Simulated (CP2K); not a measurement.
**Geometry relaxation, with input and output: Al2Ru (part 1 of 4)**

The run: geometry relaxation of Al2Ru (Fddd, 6 atoms in the cell). Method and program: DFT, PBE, Gaussian and plane waves, basis DZVP-MOLOPT-SR-GTH, GTH potentials (CP2K 2026.2).

The structure derives from a Materials Project entry. The geometry comes from this level: r2SCAN.

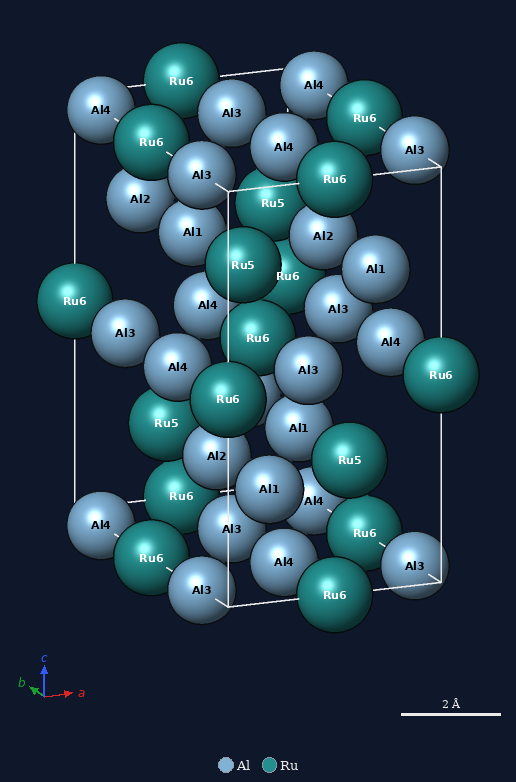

Figure 1. The starting structure (spheres-only view of the cell 4 times as large as that of the calculation, set on its symmetry axes, seen slightly off an axis; atoms are numbered from 1 in the order of the input).

## Input
```
&GLOBAL
 PROJECT run
 RUN_TYPE CELL_OPT
 PRINT_LEVEL LOW
&END GLOBAL
&MOTION
 &CELL_OPT
  OPTIMIZER BFGS
  KEEP_SPACE_GROUP T
  KEEP_SYMMETRY F
  EXTERNAL_PRESSURE [bar] 0.0
  PRESSURE_TOLERANCE [bar] 300
  MAX_FORCE 3e-4
  MAX_ITER 30
 &END CELL_OPT
 &PRINT
  &CELL
  &END CELL
  &FORCES
  &END FORCES
  &STRESS
  &END STRESS
 &END PRINT
&END MOTION
&FORCE_EVAL
 METHOD QS
 STRESS_TENSOR ANALYTICAL
 &DFT
  BASIS_SET_FILE_NAME BASIS_MOLOPT
  POTENTIAL_FILE_NAME GTH_POTENTIALS
  &QS
   EXTRAPOLATION USE_GUESS
  &END QS
  &MGRID
   CUTOFF 280
   REL_CUTOFF 50
  &END MGRID
  &XC
   &XC_FUNCTIONAL PBE
   &END XC_FUNCTIONAL
  &END XC
  &KPOINTS
   SCHEME MONKHORST-PACK 5 5 5
   SYMMETRY F
   FULL_GRID F
  &END KPOINTS
  &SCF
   ADDED_MOS 12
   EPS_SCF 1e-6
   MAX_SCF 80
   &DIAGONALIZATION
   &END DIAGONALIZATION
   &MIXING
    METHOD BROYDEN_MIXING
    ALPHA 0.3
   &END MIXING
   &SMEAR
    METHOD FERMI_DIRAC
    ELECTRONIC_TEMPERATURE [K] 232
   &END SMEAR
   &PRINT
    &ITERATION_INFO
    &END ITERATION_INFO
   &END PRINT
  &END SCF
 &END DFT
 &SUBSYS
  &CELL
   A 5.93338580 0.00000000 0.00000000
   B 3.25099998 3.77608671 0.00000000
   C 2.68238582 -0.84268236 3.68085822
  &END CELL
  &COORD
   SCALED
   Al 0.07899560 0.42100440 0.07899560
   Al 0.42100440 0.07899560 0.42100440
   Al 0.17100440 0.82899560 0.17100440
   Al 0.82899560 0.17100440 0.82899560
   Ru 0.75000000 0.75000000 0.75000000
   Ru 0.50000000 0.50000000 0.50000000
  &END COORD
  &KIND Al
   BASIS_SET DZVP-MOLOPT-SR-GTH
   POTENTIAL GTH-PBE
  &END KIND
  &KIND Ru
   BASIS_SET DZVP-MOLOPT-SR-GTH
   POTENTIAL GTH-PBE
  &END KIND
 &END SUBSYS
 &PRINT
  &STRESS_TENSOR
  &END STRESS_TENSOR
  &FORCES
  &END FORCES
 &END PRINT
&END FORCE_EVAL
```

Run on 2 threads of Intel Xeon (Granite Rapids), 32 GiB of memory available, shared host.

Launch command:
```bash
cp2k.psmp -i run.inp
```

## What the program printed
```
xa6v9g

 CP2K| version string:                                       CP2K version 2026.2
 CP2K|            td4 dftd4_v4_2 s_dftd3 mctc-lib tblite sirius libvori libbqb l
 CP2K|            libvdwxc hdf5 trexio greenx
 CP2K| Input file name                                                   run.inp

 GLOBAL| Force Environment number                                              1
 GLOBAL| Cholesky decomposition library                                ScaLAPACK
 GLOBAL| Direct generalized diagonalization requested                          F
 GLOBAL| Matrix multiplication library                                 ScaLAPACK

 GENERATE|  Preliminary Number of Bonds generated:                             0
 GENERATE|  Achieved consistency in connectivity generation.

 *******************************************************************************
 *******************************************************************************
 **                                                                           **
 **     #####                         ##              ##                      **
 **    ##   ##            ##          ##              ##                      **
 **   ##     ##                       ##            ######                    **
 **   ##     ##  ##   ##  ##   #####  ##  ##   ####   ##    #####    #####    **
 **   ##     ##  ##   ##  ##  ##      ## ##   ##      ##   ##   ##  ##   ##   **
 **   ##  ## ##  ##   ##  ##  ##      ####     ###    ##   ######   ######    **
 **    ##  ###   ##   ##  ##  ##      ## ##      ##   ##   ##       ##        **
 **     #######   #####   ##   #####  ##  ##  ####    ##    #####   ##        **
 **           ##                                                    ##        **
 **                                                                           **
 **                                                ... make the atoms dance   **
 **                                                                           **
 **                      J. Chem. Phys. 152, 194103 (2020)                    **
 **                                                                           **
 *******************************************************************************

 TOTAL NUMBERS AND MAXIMUM NUMBERS

  Total number of            - Atomic kinds:                                   2
                             - Atoms:                                          6
                             - Shell sets:                                     6
                             - Shells:                                        36
                             - Primitive Cartesian functions:                 30
                             - Cartesian basis functions:                    118
                             - Spherical basis functions:                    104

  Maximum angular momentum of- Orbital basis functions:                        3
                             - Local part of the GTH pseudopotential:          2
                             - Non-local part of the GTH pseudopotential:      4

 SCF PARAMETERS         Density guess:                                    ATOMIC
                        --------------------------------------------------------
                        max_scf:                                              80
                        max_scf_history:                                       0
                        max_diis:                                              4
                        --------------------------------------------------------
                        eps_scf:                                        1.00E-06
                        eps_scf_history:                                0.00E+00
                        eps_diis:                                       1.00E-01
                        eps_eigval:                                     1.00E-05
                        --------------------------------------------------------
                        level_shift [a.u.]:                             0.000000
                        added MOs                                        12    0
                        --------------------------------------------------------
                        Mixing method:                            BROYDEN_MIXING
                                                charge density mixing in g-space
                        --------------------------------------------------------
                        Smear method:                                FERMI_DIRAC
                        Electronic temperature [K]:                        232.0
                        Electronic temperature [a.u.]:                  7.35E-04
                        Accuracy threshold:                             1.00E-10
                        --------------------------------------------------------
                        No outer SCF

 CELL_OPT| Pressure tolerance [bar]:                                       300.0
 CELL_OPT| Keep volume of cell:                                               NO
 CELL_OPT| Keep angles between the cell vectors:                              NO
 CELL_OPT| Keep cell symmetry:                                                NO
 CELL_OPT| Constraint:                                                      NONE

 BFGS| Use rational function optimization for step estimation:                NO
 BFGS| Use model Hessian for initial guess:                                   NO
 BFGS| Restart Hessian:                                                       NO
 BFGS| Trust radius:                                                       0.472

 -------------------------------------------------------------------------------
 ----                   SPACE GROUP SYMMETRY INFORMATION                    ----
 -------------------------------------------------------------------------------
 SPGR| SPACE GROUP NUMBER:                                                    70
 SPGR| INTERNATIONAL SYMBOL:                                                Fddd
 SPGR| POINT GROUP SYMBOL:                                                   mmm
 SPGR| SCHOENFLIES SYMBOL:                                                D2h^24
 SPGR| NUMBER OF SYMMETRY OPERATIONS:                                          8
 SPGR| NUMBER OF UNIQUE ROTATIONS:                                             8
 SPGR| NUMBER OF REDUCED SYMMETRY OPERATIONS:                                  8
 SPGR| NUMBER OF PARTICLES AND SYMMETRIZED PARTICLES:                  6       6
 SPGR| NUMBER OF ATOMS AND SYMMETRIZED ATOMS:                          6       6
 SPGR| NUMBER OF SHELLS AND SYMMETRIZED SHELLS:                        0       0

 *******************************************************************************
 ***                     STARTING   CELL   OPTIMIZATION                      ***
 ***                                   BFGS                                  ***
 *******************************************************************************

 CELL| Volume [angstrom^3]:                                            82.469552
 CELL| Vector a [angstrom]:       5.933     0.000     0.000   |a| =     5.933386
 CELL| Vector b [angstrom]:       3.251     3.776     0.000   |b| =     4.982753
 CELL| Vector c [angstrom]:       2.682    -0.843     3.681   |c| =     4.631849
 CELL| Angle (b,c), alpha [degree]:                                    76.115127
 CELL| Angle (a,c), beta  [degree]:                                    54.611488
 CELL| Angle (a,b), gamma [degree]:                                    49.273385
 CELL| Numerically orthorhombic:                                              NO
 CELL| Periodicity                                                           XYZ

 Extrapolation method: initial_guess

 Number of electrons:                                                         44
 Number of occupied orbitals:                                                 22
 Number of molecular orbitals:                                                34

 Number of orbital functions:                                                104
 Number of independent orbital functions:                                    104

 SCF WAVEFUNCTION OPTIMIZATION

  ------------------------------------------------------------------------------
     1 NoMix/Diag. 0.30E+00    2.3     1.24261154      -199.3832818135 -1.99E+02
     2 Broy./Diag. 0.30E+00    3.5     0.14831482      -201.6858603798 -2.30E+00
     3 Broy./Diag. 0.30E+00    3.4     0.04798229      -197.5372477356  4.15E+00
     4 Broy./Diag. 0.30E+00    3.2     0.02914594      -198.0220519810 -4.85E-01
     5 Broy./Diag. 0.30E+00    3.0     0.00515477      -197.7801740960  2.42E-01
     6 Broy./Diag. 0.30E+00    3.3     0.00311827      -197.8851566048 -1.05E-01
     7 Broy./Diag. 0.30E+00    3.6     0.00022257      -197.8656160076  1.95E-02
     8 Broy./Diag. 0.30E+00    3.1     0.00028659      -197.8669859469 -1.37E-03
     9 Broy./Diag. 0.30E+00    3.2     0.00018884      -197.8674538924 -4.68E-04
    10 Broy./Diag. 0.30E+00    3.0     0.00000922      -197.8673133142  1.41E-04
    11 Broy./Diag. 0.30E+00    3.2     0.00001592      -197.8670604736  2.53E-04
    12 Broy./Diag. 0.30E+00    3.4     0.00000136      -197.8669856457  7.48E-05
    13 Broy./Diag. 0.30E+00    3.4     0.00000081      -197.8670126359 -2.70E-05

  *** SCF run converged in    13 steps ***

  Electronic density on regular grids:        -44.0000000023       -0.0000000023
  Core density on regular grids:               43.9999999954       -0.0000000046
  Total charge density on r-space grids:       -0.0000000069
  Total charge density g-space grids:          -0.0000000069

  Overlap energy of the core charge distribution:               0.00000000000066
  Self energy of the core charge distribution:               -358.45719587266751
  Core Hamiltonian energy:                                     83.65670488332579
  Hartree energy:                                             100.64811753305760
  Exchange-correlation energy:                                -23.71463702318767
  Electronic entropic energy:                                  -0.00000215655234
  Fermi energy:                                                 0.43449469172650

  Total energy:                                              -197.86701263588412
  Total energy (extrapolated to T->0):                       -197.86701155760795

 ENERGY| Total FORCE_EVAL ( QS ) energy [hartree]           -197.867009555454558

 FORCES| Atomic forces [hartree/bohr]
 FORCES|   Atom     x               y               z               |f|
 FORCES|      1  7.16672992E-04 -6.16765604E-04  4.91770605E-04   1.06576654E-03
 FORCES|      2 -7.16658457E-04  6.16964955E-04 -4.91655885E-04   1.06581922E-03
 FORCES|      3 -7.16808157E-04  6.16955646E-04 -4.91800656E-04   1.06598128E-03
 FORCES|      4  7.16247775E-04 -6.17439690E-04  4.91432401E-04   1.06571500E-03
 FORCES|      5 -8.94563388E-07  2.75843450E-07 -4.46735576E-07   1.03725886E-06
 FORCES|      6  3.35527060E-07 -1.89929656E-07  7.81411866E-08   3.93392587E-07
 FORCES| Sum    -1.10488267E-06 -1.98780307E-07 -6.22128867E-07
 FORCES| Total atomic force                                       1.28348106E-06

 STRESS| Analytical stress tensor [bar]
 STRESS|                        x                   y                   z
 STRESS|      x        3.49072973394E+04  -9.76904159014E+02   7.75222322959E+02
 STRESS|      y       -9.76904159014E+02   3.38057622010E+04  -1.67885742674E+03
 STRESS|      z        7.75222322959E+02  -1.67885742674E+03   3.30429252713E+04
 STRESS| 1/3 Trace                                             3.39186616039E+04
 STRESS| Determinant                                           3.88451958839E+13

 STRESS| Eigenvectors and eigenvalues of the analytical stress tensor [bar]
 STRESS|                        1                   2                   3
 STRESS| Eigenvalues   3.17026995485E+04   3.37738304827E+04   3.62794547805E+04
 STRESS|      x           0.001315512841      0.740018783230      0.672584916492
 STRESS|      y           0.624253250828      0.524830611976     -0.578671502291
 STRESS|      z           0.781220934344     -0.420624570370      0.461268709696

 SPGR STRESS| Symmetrized stress tensor [GPa]
 SPGR STRESS|                        x                   y                   z
 SPGR STRESS|      x        3.49065780124E+00  -9.75238352505E-02   7.77201469022E-02
 SPGR STRESS|      y       -9.75238352505E-02   3.38089891876E+00  -1.67856996060E-01
 SPGR STRESS|      z        7.77201469022E-02  -1.67856996060E-01   3.30404176116E+00
 SPGR STRESS| 1/3 Trace                                             3.39186616039E+00
 SPGR STRESS| Determinant                                           3.88451964393E+01

 SPGR STRESS| Eigenvectors and eigenvalues of the symmetrized stress tensor [GPa]
 SPGR STRESS|                        1                   2                   3
 SPGR STRESS| Eigenvalues   3.17027066866E+00   3.37738235839E+00   3.62794545411E+00
 SPGR STRESS|      x          -0.000000006878      0.740213816230      0.672371553728
 SPGR STRESS|      y           0.623232336553      0.525819257665     -0.578874393062
 SPGR STRESS|      z           0.782036734862     -0.419043690480      0.461325189855

 OPT| **************************************************************************
 OPT| Step number                                                              0
 OPT| Optimization method                                                   BFGS
 OPT| Total energy [hartree]                                     -197.8670095555
 OPT| Internal pressure [bar]                                   33918.6616038712
 OPT| Used time [s]                                                       49.168
 OPT| **************************************************************************
 OPT| Estimated peak process memory [MiB]                                    493

 --------------------------
 OPTIMIZATION STEP:      1
 --------------------------
```

The PBE relaxation behind this (6 atoms in its input) took 8.1 min of wall time on 2 threads of Intel Xeon 6975P-C (Granite Rapids). The machine was shared with other jobs, which can slow a run.
